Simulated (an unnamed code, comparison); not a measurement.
System: MnAs (hexagonal alpha phase), space group P6_3/mmc (No. 194).

Method: density functional and related methods for the ideal system with static nuclei, beside a published experiment (unnamed code).

```
                setting  value
measurement temperature  300 K
```

The measurement: bulk, literature.

Settings: LDA: 420 eV, k mesh 14×14×8, own relaxed cell; PBE: 420 eV, k mesh 12×12×8, own relaxed cell; r2SCAN: 500 eV, k mesh 12×12×8, own relaxed cell.

What does the calculation give for the lattice constant c (P6_3/mmc, standard setting) by several levels of theory beside the measured value? The cases: LDA; PBE; r2SCAN.

The measured value is 5.712 Å. Nearest: r2SCAN. From nearest to farthest: r2SCAN 5.716 (+0.1 %); PBE 5.504 (−3.6 %); LDA 5.250 (−8.1 %) (values in Å). The measurement lies within the span of the levels.

| source | lattice constant (Å) |
| --- | --- |
| LDA | 5.250 |
| PBE | 5.504 |
| r2SCAN | 5.716 |
| measured | 5.712 |

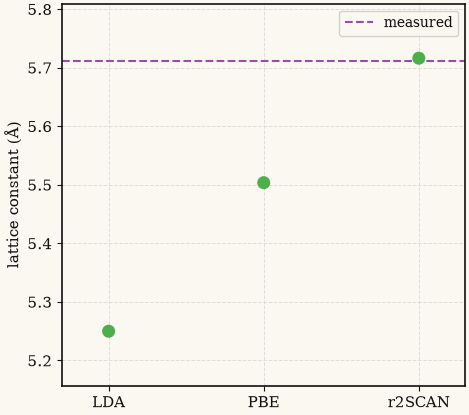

Note: measured value quoted from an earlier experiment; about the measurement: literature bulk value quoted from Ref. 13; room temperature; about the measurement and the calculation: same hexagonal axis of the same ferromagnetic phase, measured at room temperature against a static cell; runs made as convergence tests (coarser mesh, lower cutoff, thinner slab) are left out here.

Notes kept with the whole set of runs made for this paper; some concern runs or levels that aren't shown here:
- the LDA run may lie on a higher electronic state than the lowest, so its differences and fits are less sure
- Formation energies are given only at levels where the runs of the elements are part of this collection.
- Several LDA runs start on purpose from the saved state of the run before and warn of a different spin seed; their moments stay within 0.005 μB of the ground state's.
- Several PBE (300 eV and coarse mesh) runs start on purpose from the saved state of the run before and warn of a different spin seed; their moments stay within 0.005 μB of the ground state's.
- Several PBE runs start on purpose from the saved state of the run before and warn of a different spin seed; their moments stay within 0.005 μB of the ground state's.
- The LDA cell ends -18 % in volume from the measured start cell (a check made for this comparison, not a message of the program); values at this cell carry that error.
- The PBE (300 eV and coarse mesh) energy-volume fit is poor and is not used.
- The PBE energy-volume fit is poor and is not used.
- The PBE without spin polarisation cell ends -17 % in volume from the measured start cell (a check made for this comparison, not a message of the program); values at this cell carry that error.
- The PBE without spin polarisation relaxation changes the shape of the cell by up to 6 % along one direction and so leaves the measured structure; properties taken at that cell are left out.
- The couplings of PBE about the ferromagnetic order favour another modulation; the mean field temperature of 843 K belongs to that modulation and is not compared.
- The r2SCAN energy-volume fit is poor and is not used.
- Under LDA the reported kind of order, in which the properties are taken, lies 1.6 meV/atom above the lowest one computed (antiferromagnetic, propagation vector (0, 0, 1/2) of the conventional cell).

Run times: 5 of the runs behind this (unnamed code; inputs of 4 atoms) needed 25 s to 3.3 min of wall time each (median 77 s), on 1 to 4 threads of various Arm Neoverse and Intel Xeon processors. For example: r2SCAN fixed-volume relaxation, 25 s on 4 threads; LDA cell relaxation, 77 s on 2 threads; PBE cell relaxation (2 runs), 51 s to 3.3 min each on 2 to 4 threads. Launch command of the longest: `dft run input.yaml --threads 2 --pin off --max-ram 5120MiB --backend cpu --events-out ev --progress --plain --runs-dir out`. Each time covers all that its run computed. The hosts were shared with other jobs. The unnamed code was a development build.
